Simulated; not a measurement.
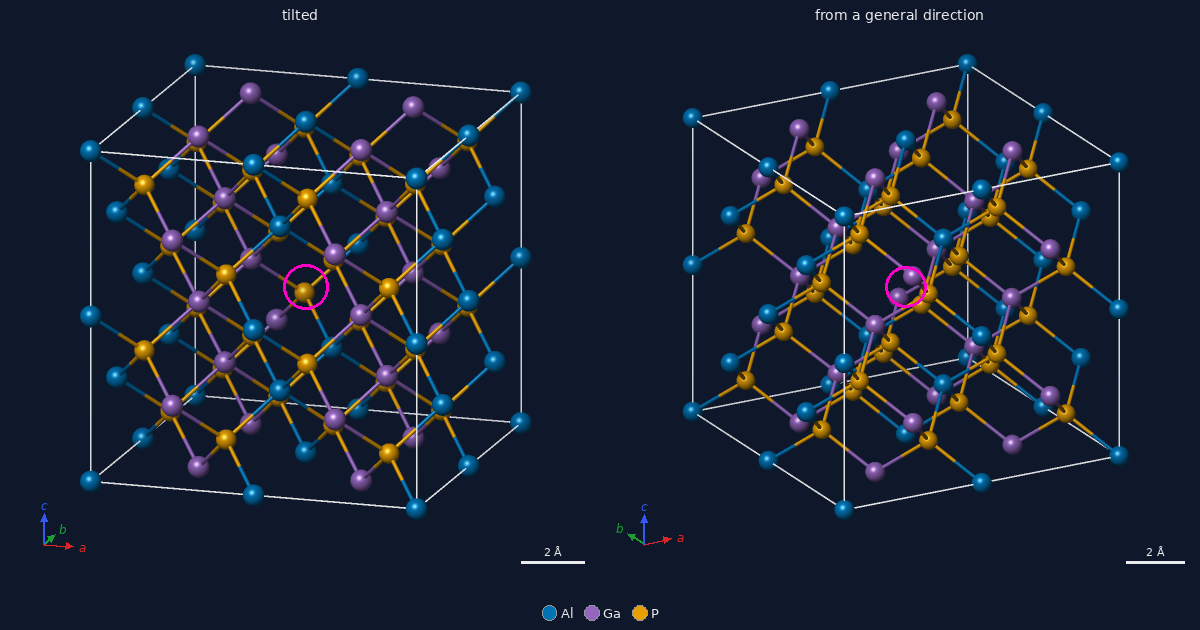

Drawn in the ball-and-stick manner and seen slightly off an axis and from a general direction. The wireframe shows the supercell. The host is AlGaP₂, in a cell of 64 sites, and the cell is neutral. A ring marks the defect's site.

> Spot the defect.

An aluminium vacancy. Around the empty site lie four P at about 2.4 Å.

Computed with an electronic-structure code, DFT PBE, scalar-relativistic, plane waves, PAW. Settings: a basis cut at 420 eV, k-grid 1×1×1, Gaussian smearing of 0.01 eV, collinear spins.

> Is there a net spin in the supercell?

Yes, 3.0 μB in the cell.

The atoms were relaxed in the host's cell with DFT PBE, scalar-relativistic, plane waves, PAW.

Cost: the PBE relaxation behind this (63 atoms in its input) took 47 s of wall time on 4 threads of Arm Neoverse V2, with a peak memory of 2.2 GiB. The machine was shared, so the time is rough. The program was a development build.
